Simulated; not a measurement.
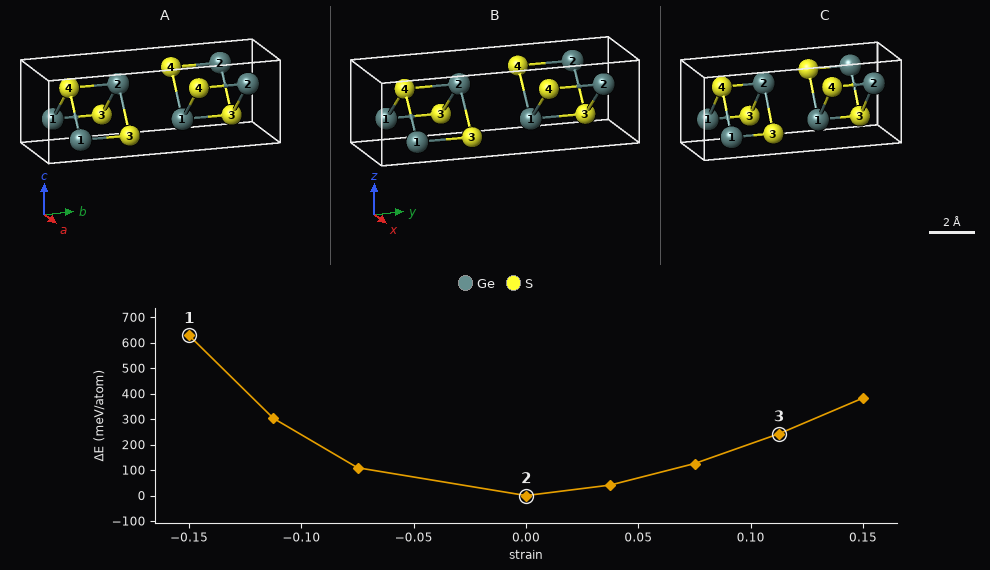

A scan of solid GeS (Cmcm): the cell is strained equally along x and y, with the atoms kept at their fractional coordinates. x, y and z are the Cartesian axes of the input. The frames are shuffled; the numbered points of the plot belong to them. Style: ball-and-stick. Shown: the conventional cell (2 times the calculation's cell), repeated 1 × 1 × 1 with one cell outlined, slightly off an axis. Lengths and directions refer to the drawn axes.

Level of theory: DFT PBEsol, scalar-relativistic, plane waves, PAW. Settings: plane-wave cutoff 420 eV; k-point mesh 10 × 10 × 10; occupations gaussian; smearing width 0.05 eV; no spin polarisation. Energies (free energies at the smearing named) are counted from the cell as listed in its source, which wasn't relaxed.

> Match the frames to the points.

Point 1 is frame C (the strain −0.15, 629 meV/atom); 2 is frame A (the strain 0.00, 0 meV/atom); 3 is frame B (the strain 0.1125, 242 meV/atom). The lowest computed point lies at the strain 0.00 (0 meV/atom). The end points stand at 629 meV/atom (−0.15) and 383 meV/atom (0.15). The unrelaxed reference is under a pressure of −1.8 GPa, which tilts the curve. The distortion keeps the space group Cmcm. At the strain −0.15 the cell of the drawing goes a 3.868 → 3.288 Å, b 11.058 → 9.399 Å. The band gap on the mesh, 0.56 eV in the reference, closes at −0.15, −0.1125, −0.075.

Run times: 8 of the runs behind this (PBEsol single point; inputs of 4 atoms) took 8 to 14 s of wall time each (median 11 s), on one thread (processor not recorded). The program was a development build.
